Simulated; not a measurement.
Ti9Al8: geometry relaxation (part 3 of 3)

Ti9Al8 (defect cell, 17 atoms in the cell); DFT PBE, scalar-relativistic, plane waves, PAW, no spin polarisation; cutoff 420 eV, 4×4×4 k-mesh, Gaussian smearing of 0.1 eV. The structure derives from a Materials Project entry. It belongs to a series of runs on one base structure; here: Ti interstitial, charge +0, atoms relaxed.

Geometry of the input (Å; fractional positions):
```
5.6433  0.0000  4.0783
0.0000  -5.6433  -4.0783
0.0000  5.6433  -4.0783
Ti 0.2500  0.5000  0.2500
Ti 0.2500  0.2500  0.5000
Ti 0.2500  0.7500  0.0000
Ti 0.2500  0.0000  0.7500
Ti 0.7500  0.2500  -0.0000
Ti 0.7500  0.5000  0.7500
Ti 0.7500  -0.0000  0.2500
Ti 0.7500  0.7500  0.5000
Al 0.5000  0.7500  0.7500
Al 0.5000  0.5000  0.0000
Al 0.5000  0.0000  0.5000
Al 0.5000  0.2500  0.2500
Al 0.0000  0.5000  0.5000
Al 0.0000  0.7500  0.2500
Al 0.0000  0.2500  0.7500
Al 0.0000  0.0000  0.0000
Ti 0.0104  0.7370  0.7395
```

Trajectory as extended XYZ (Å, eV, eV/Å), 10 frames, from step=1 to step=10
```
17
Lattice="5.6433 0.0000 4.0783 0.0000 -5.6433 -4.0783 0.0000 5.6433 -4.0783" Properties=species:S:1:pos:R:3:forces:R:3 step=1 energy=-26792.81872
Ti    1.4108   -1.4108   -2.0391   -0.0468   0.0402   0.1287
Ti    1.4108    1.4108   -2.0391   -0.0549  -0.0423   0.1336
Ti    1.4108   -4.2325   -2.0391    2.7620   2.8479  -0.3813
Ti    1.4108    4.2325   -2.0391    2.6403  -2.7646  -0.3656
Ti    4.2325   -1.4108    2.0391    0.0237  -0.0026   0.1087
Ti    4.2325    1.4108   -2.0391   -2.5589   2.4774  -0.3392
Ti    4.2325    1.4108    2.0391    0.0373  -0.0048   0.1128
Ti    4.2325   -1.4108   -2.0391   -2.5005  -2.4582  -0.3360
Al    2.8216    0.0000   -4.0783   -0.0004  -0.0075  -0.0296
Al    2.8216   -2.8216    0.0000    0.0216   0.0176   0.0122
Al    2.8216    2.8216    0.0000    0.0150  -0.0093   0.0217
Al    2.8216    0.0000    0.0000    0.0557  -0.0076  -0.0997
Al    0.0000    0.0000   -4.0783   -0.3515  -0.0854  10.8768
Al    0.0000   -2.8216   -4.0783   -0.0313   0.0317  -0.0702
Al    0.0000    2.8216   -4.0783   -0.0311  -0.0184  -0.0538
Al    0.0000    0.0000    0.0000   -0.1332  -0.0323  -4.6864
Ti    0.0586    0.0142   -5.9794    0.1525   0.0181  -5.0324
17
Lattice="5.6433 0.0000 4.0783 0.0000 -5.6433 -4.0783 0.0000 5.6433 -4.0783" Properties=species:S:1:pos:R:3:forces:R:3 step=2 energy=-26795.80879
Ti    1.4102   -1.4106   -2.0316    0.1555  -0.1491   0.1168
Ti    1.4098    1.4104   -2.0313    0.1480   0.1514   0.1189
Ti    1.4712   -4.1709   -2.0520    1.4907   1.6023  -0.2626
Ti    1.4705    4.1710   -2.0517    1.4202  -1.5734  -0.2546
Ti    4.2316   -1.4127    2.0459   -0.1564  -0.1733   0.1137
Ti    4.1726    1.4700   -2.0514   -1.4613   1.3507  -0.2422
Ti    4.2323    1.4123    2.0460   -0.1478   0.1739   0.1130
Ti    4.1750   -1.4682   -2.0514   -1.4393  -1.3710  -0.2417
Al    2.8200   -0.0003   -4.0800   -0.0691  -0.0062  -0.0439
Al    2.8225   -2.8208   -0.0001    0.0227   0.0128  -0.0130
Al    2.8222    2.8212    0.0005    0.0200  -0.0021  -0.0011
Al    2.8249   -0.0004   -0.0049    0.0591  -0.0064  -0.0457
Al   -0.0062   -0.0016   -3.8839   -0.2128  -0.0477   4.5137
Al   -0.0015   -2.8191   -4.0818   -0.0319   0.0617  -0.0420
Al   -0.0015    2.8195   -4.0811   -0.0316  -0.0656  -0.0466
Al   -0.0031   -0.0008   -0.1309   -0.1107  -0.0242  -2.3800
Ti    0.0676    0.0152   -6.0093    0.3452   0.0663  -1.4021
17
Lattice="5.6433 0.0000 4.0783 0.0000 -5.6433 -4.0783 0.0000 5.6433 -4.0783" Properties=species:S:1:pos:R:3:forces:R:3 step=3 energy=-26797.05803
Ti    1.4571   -1.4498   -2.0068   -0.2316   0.2983   0.1017
Ti    1.4540    1.4508   -2.0066   -0.2403  -0.2847   0.1053
Ti    1.5520   -4.0722   -2.0847    0.0661   0.2270  -0.2915
Ti    1.5426    4.0753   -2.0836    0.0270  -0.2553  -0.2850
Ti    4.1847   -1.4641    2.0726    0.2779   0.2040   0.0952
Ti    4.1030    1.5244   -2.0809   -0.2523   0.0923  -0.2925
Ti    4.1885    1.4642    2.0720    0.2995  -0.2031   0.0967
Ti    4.1108   -1.5229   -2.0806   -0.2043  -0.1148  -0.3005
Al    2.7836   -0.0011   -4.0963   -0.1136   0.0013  -0.0810
Al    2.8288   -2.8190   -0.0093    0.0309   0.0025   0.0011
Al    2.8285    2.8223   -0.0072    0.0295   0.0063  -0.0153
Al    2.8404   -0.0012   -0.0040    0.0405  -0.0009   0.0049
Al   -0.0249   -0.0054   -3.6892   -0.1431  -0.0283   1.2215
Al   -0.0073   -2.7952   -4.0870    0.0012   0.0730  -0.0374
Al   -0.0071    2.7908   -4.0918    0.0035  -0.0849  -0.0431
Al   -0.0159   -0.0034   -0.2565   -0.0807  -0.0161  -0.5855
Ti    0.0992    0.0209   -6.0094    0.4895   0.0835   0.3058
17
Lattice="5.6433 0.0000 4.0783 0.0000 -5.6433 -4.0783 0.0000 5.6433 -4.0783" Properties=species:S:1:pos:R:3:forces:R:3 step=4 energy=-26797.53832
Ti    1.4489   -1.3971   -1.9437    0.1890  -0.2410   0.1277
Ti    1.4348    1.4008   -1.9424    0.2099   0.2608   0.1452
Ti    1.5794   -3.9919   -2.1786   -0.3742  -0.1321  -0.5112
Ti    1.5473    3.9972   -2.1759   -0.3638   0.0862  -0.4743
Ti    4.2035   -1.4765    2.1347   -0.1382  -0.1316   0.1380
Ti    4.0765    1.4986   -2.1779    0.0534  -0.1475  -0.4482
Ti    4.2202    1.4771    2.1341   -0.1495   0.1386   0.1227
Ti    4.1038   -1.4986   -2.1817    0.0465   0.1000  -0.4622
Al    2.6741    0.0003   -4.1683   -0.1236  -0.0034   0.0021
Al    2.8475   -2.8155   -0.0458    0.0041   0.0215   0.0039
Al    2.8469    2.8259   -0.0472    0.0023  -0.0252   0.0206
Al    2.8821   -0.0013    0.0106    0.1635  -0.0009  -0.0476
Al   -0.0630   -0.0126   -3.4930   -0.1805  -0.0377  -0.6015
Al   -0.0044   -2.7235   -4.1113   -0.0190   0.1819  -0.0516
Al   -0.0028    2.7063   -4.1301   -0.0213  -0.1817  -0.0644
Al   -0.0464   -0.0094   -0.2284   -0.0760  -0.0164   0.5159
Ti    0.1699    0.0343   -5.9043    0.7778   0.1287   1.5852
17
Lattice="5.6433 0.0000 4.0783 0.0000 -5.6433 -4.0783 0.0000 5.6433 -4.0783" Properties=species:S:1:pos:R:3:forces:R:3 step=5 energy=-26798.08591
Ti    1.4614   -1.3917   -1.8890    0.1640  -0.1964  -0.0783
Ti    1.4437    1.3977   -1.8861    0.1662   0.1916  -0.1221
Ti    1.5638   -3.9564   -2.2968   -0.4533  -0.4960  -0.1193
Ti    1.5179    3.9642   -2.2889   -0.3216   0.4438  -0.1484
Ti    4.1925   -1.4961    2.1947   -0.1955  -0.1607  -0.0548
Ti    4.0917    1.4596   -2.2878    0.1638   0.0792  -0.1506
Ti    4.2149    1.4965    2.1914   -0.2121   0.1678  -0.0391
Ti    4.1292   -1.4611   -2.2945    0.0704  -0.0934  -0.0838
Al    2.5892    0.0003   -4.2069    0.0828   0.0002   0.1156
Al    2.8549   -2.8136   -0.0803   -0.0361   0.0032  -0.0653
Al    2.8553    2.8264   -0.0825   -0.0296  -0.0167  -0.0723
Al    2.9407   -0.0023   -0.0014    0.2632   0.0015  -0.0829
Al   -0.0991   -0.0198   -3.3540   -0.1357  -0.0279  -0.4446
Al   -0.0105   -2.6438   -4.1425   -0.0014   0.2727  -0.0975
Al   -0.0075    2.6207   -4.1683    0.0049  -0.2147  -0.0680
Al   -0.0592   -0.0121   -0.1287    0.1442   0.0329   0.3888
Ti    0.2396    0.0458   -5.7274    0.3260   0.0130   1.1223
17
Lattice="5.6433 0.0000 4.0783 0.0000 -5.6433 -4.0783 0.0000 5.6433 -4.0783" Properties=species:S:1:pos:R:3:forces:R:3 step=6 energy=-26798.33562
Ti    1.4787   -1.4211   -1.8906   -0.0081  -0.1402  -0.2160
Ti    1.4669    1.4258   -1.9047    0.0084   0.0849  -0.2166
Ti    1.5039   -4.0166   -2.3810    0.0534  -0.2895   0.1210
Ti    1.4857    4.0209   -2.3744    0.1122   0.2788   0.0882
Ti    4.1624   -1.5143    2.2382   -0.1295   0.0008  -0.1334
Ti    4.1428    1.4855   -2.3609    0.0004   0.0173   0.1562
Ti    4.1808    1.5126    2.2284   -0.1811  -0.0254  -0.1561
Ti    4.1574   -1.4828   -2.3530   -0.0081   0.0269   0.1342
Al    2.5755   -0.0006   -4.1890    0.2267  -0.0077   0.1881
Al    2.8349   -2.8089   -0.1075   -0.0315  -0.0357   0.0911
Al    2.8321    2.8122   -0.1048   -0.0077   0.0277   0.0591
Al    3.0328   -0.0004   -0.0604    0.0521   0.0117  -0.1231
Al   -0.1388   -0.0267   -3.2229    0.2096   0.0697   0.1484
Al   -0.0101   -2.5431   -4.1922   -0.0059  -0.0431   0.0519
Al   -0.0084    2.5371   -4.1986   -0.0337   0.0947   0.1110
Al   -0.0096   -0.0021   -0.0437    0.0864   0.0115  -0.2859
Ti    0.2313    0.0369   -5.5320   -0.3439  -0.0824  -0.0179
17
Lattice="5.6433 0.0000 4.0783 0.0000 -5.6433 -4.0783 0.0000 5.6433 -4.0783" Properties=species:S:1:pos:R:3:forces:R:3 step=7 energy=-26798.50408
Ti    1.5082   -1.4962   -1.9292    0.0064  -0.0581  -0.0370
Ti    1.5057    1.4958   -1.9406    0.0007   0.0439   0.0040
Ti    1.5023   -4.1414   -2.3555    0.1898   0.1798  -0.0425
Ti    1.5007    4.1407   -2.3593    0.1679  -0.1362  -0.0094
Ti    4.1359   -1.5167    2.2004   -0.0597  -0.0117  -0.1378
Ti    4.1582    1.4981   -2.3737   -0.1681   0.1054   0.0594
Ti    4.1386    1.5173    2.1913   -0.0491   0.0041  -0.1289
Ti    4.1609   -1.4928   -2.3750   -0.1760  -0.1064   0.0755
Al    2.5851   -0.0003   -4.1820   -0.0719  -0.0020   0.0547
Al    2.8228   -2.8011   -0.0803    0.0379  -0.0406  -0.0366
Al    2.8156    2.8014   -0.0802    0.0480   0.0474  -0.0264
Al    3.0706    0.0004   -0.1163    0.0234  -0.0005   0.0444
Al   -0.0520   -0.0091   -3.1197    0.1412   0.0179   0.3573
Al    0.0009   -2.5717   -4.1856    0.0035   0.0370   0.0140
Al    0.0000    2.5744   -4.1837    0.0021  -0.0411   0.0246
Al    0.0167    0.0031   -0.1041   -0.0148  -0.0019  -0.1000
Ti    0.0481    0.0125   -5.4556   -0.0815  -0.0370  -0.1148
17
Lattice="5.6433 0.0000 4.0783 0.0000 -5.6433 -4.0783 0.0000 5.6433 -4.0783" Properties=species:S:1:pos:R:3:forces:R:3 step=8 energy=-26798.53029
Ti    1.5212   -1.5206   -1.9117    0.0139  -0.0020  -0.0529
Ti    1.5219    1.5213   -1.9087    0.0131   0.0007  -0.0708
Ti    1.5037   -4.1403   -2.3832   -0.0377  -0.0546   0.0778
Ti    1.5034    4.1415   -2.3788   -0.0385   0.0503   0.0579
Ti    4.1257   -1.5151    2.1463   -0.0016  -0.0283   0.0184
Ti    4.1427    1.5041   -2.3620    0.0563  -0.0468   0.0045
Ti    4.1263    1.5166    2.1482   -0.0074   0.0312   0.0145
Ti    4.1410   -1.5022   -2.3590    0.0668   0.0484  -0.0050
Al    2.5766    0.0001   -4.1846    0.0029   0.0074  -0.0074
Al    2.8279   -2.8266   -0.0912   -0.0326  -0.0270   0.0404
Al    2.8295    2.8293   -0.0916   -0.0250   0.0172   0.0433
Al    3.0881   -0.0003   -0.1031   -0.0332   0.0060  -0.0415
Al    0.0166    0.0016   -3.0528   -0.0467  -0.0005  -0.0459
Al   -0.0015   -2.5646   -4.1845    0.0293  -0.0175  -0.0166
Al   -0.0015    2.5691   -4.1843    0.0310   0.0101  -0.0139
Al   -0.0151   -0.0022   -0.1216    0.0542   0.0083   0.0212
Ti    0.0116    0.0024   -5.4261   -0.0451  -0.0031  -0.0243
17
Lattice="5.6433 0.0000 4.0783 0.0000 -5.6433 -4.0783 0.0000 5.6433 -4.0783" Properties=species:S:1:pos:R:3:forces:R:3 step=9 energy=-26798.53501
Ti    1.5260   -1.5222   -1.9256   -0.0082   0.0051  -0.0048
Ti    1.5265    1.5235   -1.9259   -0.0094  -0.0053  -0.0027
Ti    1.5019   -4.1451   -2.3678    0.0096   0.0153   0.0025
Ti    1.5017    4.1463   -2.3674    0.0085  -0.0130   0.0006
Ti    4.1239   -1.5219    2.1534    0.0059   0.0101  -0.0084
Ti    4.1490    1.4997   -2.3661   -0.0105   0.0058  -0.0071
Ti    4.1240    1.5237    2.1533    0.0072  -0.0114  -0.0090
Ti    4.1484   -1.4976   -2.3657   -0.0088  -0.0054  -0.0079
Al    2.5746    0.0007   -4.1855    0.0037   0.0003   0.0010
Al    2.8246   -2.8214   -0.0847    0.0015   0.0018  -0.0032
Al    2.8248    2.8229   -0.0846    0.0012  -0.0008  -0.0045
Al    3.0765    0.0008   -0.1084   -0.0055  -0.0004   0.0050
Al    0.0031    0.0008   -3.0508    0.0012   0.0001  -0.0267
Al    0.0033   -2.5700   -4.1862    0.0009  -0.0036   0.0027
Al    0.0030    2.5718   -4.1859    0.0018   0.0037   0.0029
Al    0.0032    0.0008   -0.1253   -0.0012  -0.0003  -0.0055
Ti    0.0039    0.0013   -5.4260    0.0021  -0.0022   0.0651
17
Lattice="5.6433 0.0000 4.0783 0.0000 -5.6433 -4.0783 0.0000 5.6433 -4.0783" Properties=species:S:1:pos:R:3:forces:R:3 step=10 energy=-26798.53526
Ti    1.5257   -1.5216   -1.9264    0.0001   0.0003  -0.0017
Ti    1.5258    1.5231   -1.9264    0.0005   0.0000  -0.0023
Ti    1.5021   -4.1441   -2.3665    0.0006   0.0013   0.0010
Ti    1.5019    4.1456   -2.3664    0.0013  -0.0015   0.0008
Ti    4.1244   -1.5213    2.1520   -0.0003  -0.0004  -0.0028
Ti    4.1483    1.4995   -2.3663   -0.0020   0.0015  -0.0003
Ti    4.1245    1.5232    2.1519   -0.0003   0.0001  -0.0019
Ti    4.1480   -1.4976   -2.3662   -0.0007  -0.0012  -0.0010
Al    2.5756    0.0009   -4.1860    0.0013  -0.0002  -0.0001
Al    2.8251   -2.8209   -0.0856    0.0001  -0.0002  -0.0014
Al    2.8251    2.8225   -0.0856    0.0002   0.0002  -0.0016
Al    3.0747    0.0007   -0.1077   -0.0019   0.0003  -0.0009
Al    0.0035    0.0008   -3.0505   -0.0002   0.0002  -0.0078
Al    0.0034   -2.5713   -4.1860    0.0003  -0.0016  -0.0005
Al    0.0034    2.5730   -4.1860    0.0004   0.0014  -0.0001
Al    0.0034    0.0008   -0.1254    0.0000  -0.0001   0.0036
Ti    0.0034    0.0009   -5.4220    0.0006  -0.0002   0.0171
```

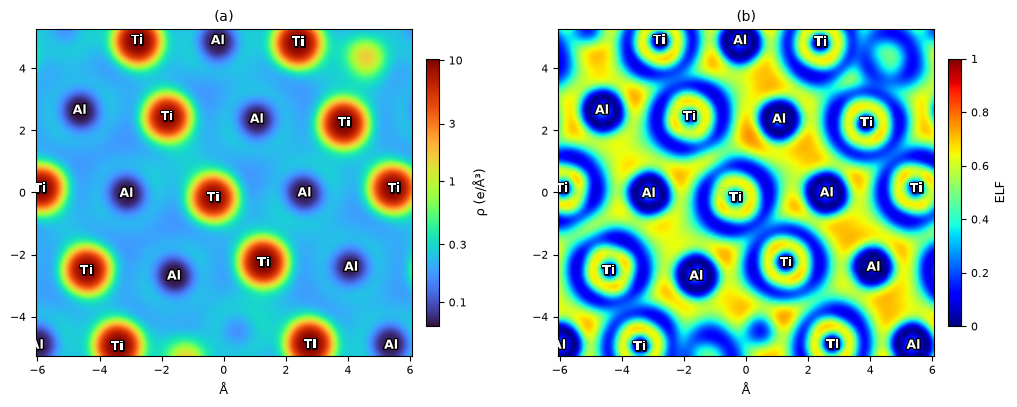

*(a) valence pseudo-density; (b) ELF on the (111) plane of the calculation cell.*

The section cuts through Ti and Al sites. Al–Al (2.83 Å): ρ at the midpoint is about 0.23 e/Å³; the ELF peaks at about 0.70 between the atoms. Ti–Al (2.60 Å): the density is about 0.26 e/Å³ at the midpoint; the ELF is about 0.30 at the midpoint; no localised pair between them. Away from the nuclei the density in this plane falls to 0.17 e/Å³ at its lowest. The strong features right at Ti lie inside the PAW spheres (semicore, d or f shells) and say nothing about bonding. The plotted fields are those of the smooth pseudo-waves, so they aren't physical inside the PAW spheres.

Key numbers

- outcome: converged
- electrons treated: 132
- free energy: −26798.5353 eV
- Fermi energy: 11.939 eV
- gap on the k-point mesh: none (metallic)
- final volume: 259.76 Å³
- largest force (length of the vector) at the end: 0.017 eV/Å
- wall time: 2.9 min (CPU time 11 min)
- peak memory: 1.2 GiB

Hardware: 4 threads of virtual AMD Turin (Zen 5). The host was shared, and the program was a development build.
